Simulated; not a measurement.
SnO: several calculations on one system

Part 1: Relaxation

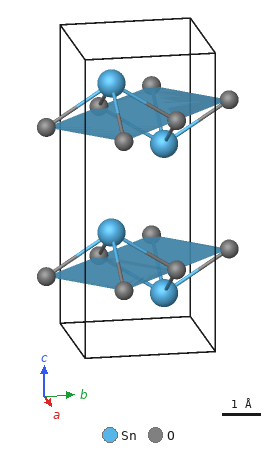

This is the input geometry for a relaxation of crystalline SnO (set up in P4/nmm). The picture is a polyhedral view of the cell of the calculation, seen slightly off an axis.

Case: relaxed at 30 GPa.

All numbers below come from DFT r2SCAN, scalar-relativistic, plane waves, PAW.

The input:
```yaml
crystal:
  lattice:
    - [2.5086895477, -2.5086895427, 0.0]
    - [2.5086895477, 2.5086895427, 0.0]
    - [0.0, 0.0, 8.2887979268]
  atoms:
    - { symbol: Sn, position: [0.7499974038, 0.2500025962, 0.8864622596] }
    - { symbol: Sn, position: [0.2500025962, 0.7499974038, 0.1135377404] }
    - { symbol: Sn, position: [0.7500025962, 0.2499974038, 0.3864622596] }
    - { symbol: Sn, position: [0.2499974038, 0.7500025962, 0.6135377404] }
    - { symbol: O, position: [0.2500017044, 0.2499982956, 0.25] }
    - { symbol: O, position: [0.7499982956, 0.7500017044, 0.75] }
    - { symbol: O, position: [0.2499982956, 0.2500017044, 0.75] }
    - { symbol: O, position: [0.7500017044, 0.7499982956, 0.25] }
basis:
  ecutwfc: 500
kpoints:
  mp_grid: { grid: [10, 10, 4] }
hamiltonian:
  xc: r2scan
scf:
  occupations: { method: gaussian, width: 0.1 }
output:
  forces: true
  stress: true
  eigenvalues: true
relax:
  adjacent_minimum: "off"
  f_tol: 0.008
  max_steps: 50
  cell: { stress_tol: 0.08, p_target: 30.0 }
```

Command:
```bash
dft run input.yaml --threads 2 --pin off --max-ram 5120MiB --backend cpu --events-out ev --progress --plain --runs-dir out
```

> What does the optimiser find from here?

The largest moves relative to the cell, 0.050 Å, are those of Sn1, Sn2, Sn3 and Sn4. Sn2 goes along −c. O stays in place. The drawn cell changes as follows: a = b 3.548 → 3.559 Å (+0.3 %), c 8.289 → 8.132 Å (−1.9 %); the volume changes by −1.3 %. Among the contacts that change: Sn1–O6 2.104 → 2.124 Å. The space group stays P4/nmm (No. 129). After 3 accepted moves (5 points after the start) the energy has risen by 15.9 meV per atom. With the target pressure of 30 GPa, the enthalpy E + pV changes by −15.5 meV per atom. The largest force component goes from 1.3 to 0.00017 eV/Å. The pressure goes from 31.95 to 29.99 GPa. The line search rejected the trial step at point 1 of the run, counted from 0. At 1 point the geometry stayed and the basis and grid were re-selected for the new cell (energy shift of 0.1 meV per atom at most each time). Cost: 2.3 min on 2 threads of Arm Neoverse V1 (shared host), peak memory 0.77 GiB.

After the run, drawn alike:

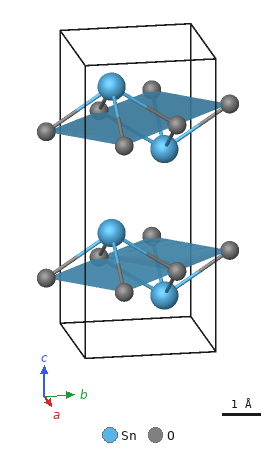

Limits of the set-up: without a dispersion correction the spacing of layers or molecules that only dispersion holds together is unreliable.

Part 2: Relaxation

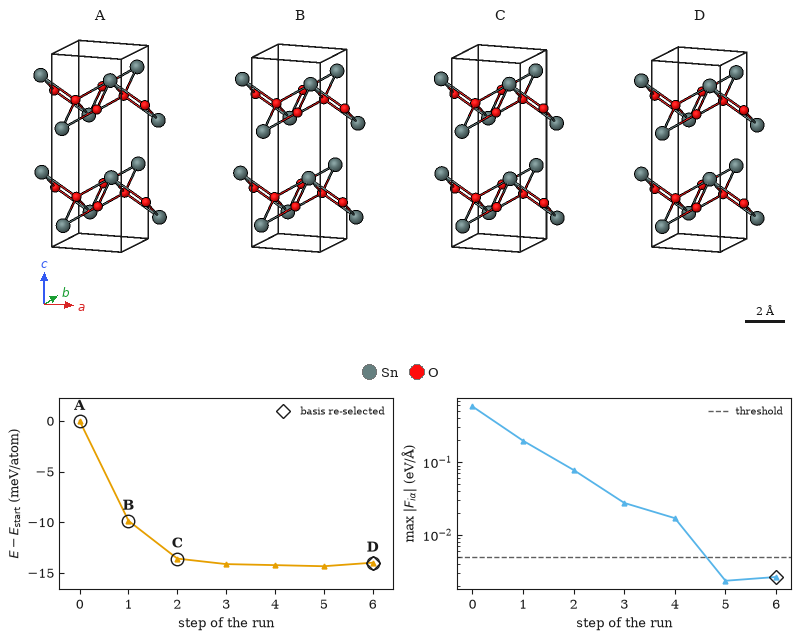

Frames of a relaxation of a crystal of SnO (set up in Cmce), marked on the history of the run. A ball-and-stick model of the cell of the calculation, seen slightly off an axis.

Computed with DFT r2SCAN, scalar-relativistic, plane waves, PAW.

Input
```yaml
crystal:
  lattice:
    - [2.736912, -2.737796, 0.0]
    - [2.736912, 2.737796, 0.0]
    - [0.0, 0.0, 10.22196]
  atoms:
    - { symbol: Sn, position: [0.736547, 0.263453, 0.863858] }
    - { symbol: Sn, position: [0.263453, 0.736547, 0.136142] }
    - { symbol: Sn, position: [0.763453, 0.236547, 0.363858] }
    - { symbol: Sn, position: [0.236547, 0.763453, 0.636142] }
    - { symbol: O, position: [0.261944, 0.238056, 0.25] }
    - { symbol: O, position: [0.738056, 0.761944, 0.75] }
    - { symbol: O, position: [0.238056, 0.261944, 0.75] }
    - { symbol: O, position: [0.761944, 0.738056, 0.25] }
basis:
  ecutwfc: 500
kpoints:
  mp_grid: { grid: [8, 8, 4] }
hamiltonian:
  xc: r2scan
scf:
  occupations: { method: gaussian, width: 0.02 }
output:
  forces: true
  stress: true
  eigenvalues: true
relax:
  adjacent_minimum: "off"
  f_tol: 0.005
  max_steps: 80
  cell: { stress_tol: 0.05 }
```

Command:
```bash
dft run input.yaml --threads 2 --pin off --max-ram 5120MiB --backend cpu --events-out ev --progress --plain --runs-dir out
```

> What happens along the run?

The energy falls by 14.0 meV per atom in 5 accepted moves (6 points after the start). Largest force component: 0.58 eV/Å at the start, 0.0027 eV/Å at the end. The pressure goes from −4.16 to 0.01 GPa. The SCF was repeated once at an unchanged geometry on a basis and grid sized afresh for the cell, which shifted the energy by 0.3 meV per atom at most. The largest moves relative to the cell, 0.076 Å, are those of Sn1, Sn2, Sn3 and Sn4. Sn4 goes roughly along [3 −3 −1]. By element the largest moves are Sn 0.076 Å, O 0.065 Å. Cell: a = b 3.871 → 3.808 Å (−1.6 %), c 10.222 → 9.881 Å (−3.3 %). Volume −6.5 %. Some distances before and after: Sn1–O6 2.264 → 2.223 Å. The space group (tolerance 0.01 Å) goes from Cmce (No. 64) to P4/nmm (No. 129). Energy changes below include the shifts from bases selected anew. From step 0 to 1: Sn and O atoms move most (0.19 Å), volume −5.3 %, energy −9.8 meV per atom. From step 1 to 2: Sn and O atoms move most (0.16 Å), volume −0.5 %, energy −3.7 meV per atom. From step 2 to 6: Sn atoms move most (0.04 Å), volume −0.8 %, energy −0.4 meV per atom.

```
step  E − E(0), meV/atom  largest force component, eV/Å  pressure, GPa  volume, Å³/atom                      note
   0                0.00                         0.5808          -4.16           19.149                          
   1               -9.85                         0.1968           0.69           18.140                          
   2              -13.58                         0.0781           0.34           18.056                          
   3              -14.12                         0.0276          -0.17           18.063                          
   4              -14.22                         0.0171          -0.02           17.990                          
   5              -14.33                         0.0024           0.00           17.907                          
   6              -13.98                         0.0027           0.01           17.907  same geometry, new basis
```

Limits of the set-up: without a dispersion correction the spacing of layers or molecules that only dispersion holds together is unreliable.

Part 3: Series

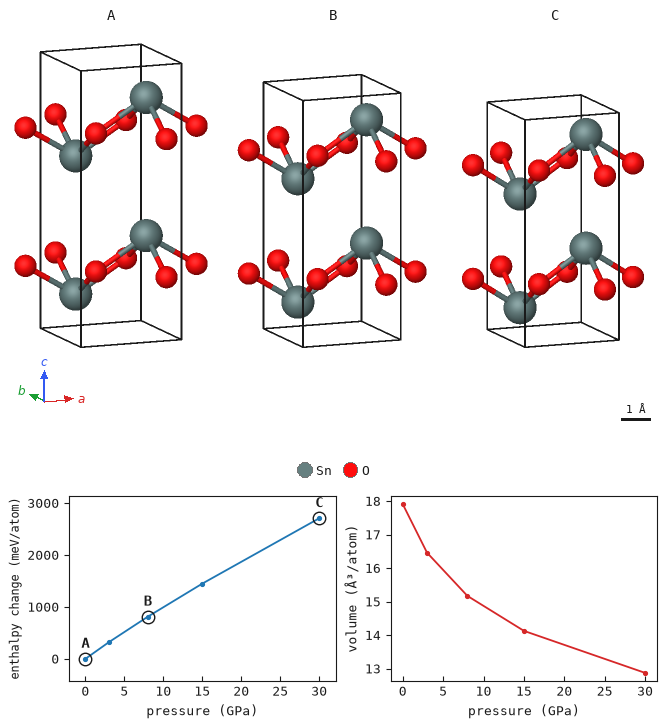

Members of a series of calculations on crystalline SnO (set up in Cmce), marked on the first curve. Style: ball-and-stick. Shown: the cell of the calculation, slightly off an axis.

Computed with DFT r2SCAN, scalar-relativistic, plane waves, PAW. Settings: plane-wave cutoff 500 eV; k-point mesh 10 × 10 × 4; occupations gaussian; no spin polarisation. Smearing widths differ between the runs.

### How does the crystal respond to pressure?

The structure is relaxed at several pressures. A (pressure 0.0 GPa): enthalpy change 0.0 meV/atom, volume 17.91 Å³ per atom. B (pressure 8.0 GPa): enthalpy change 812 meV/atom, volume 15.17 Å³ per atom. C (pressure 30.0 GPa): enthalpy change 2708 meV/atom, volume 12.87 Å³ per atom. The rest compares A with C. The volume changes by −28.1 %, with a = b 3.808 → 3.559 Å (−6.5 %), c 9.881 → 8.132 Å (−17.7 %). Among the bonded contacts that change: O–Sn 2.223 → 2.124 Å.

Limits of the set-up: without a dispersion correction the spacing of layers or molecules that only dispersion holds together is unreliable.
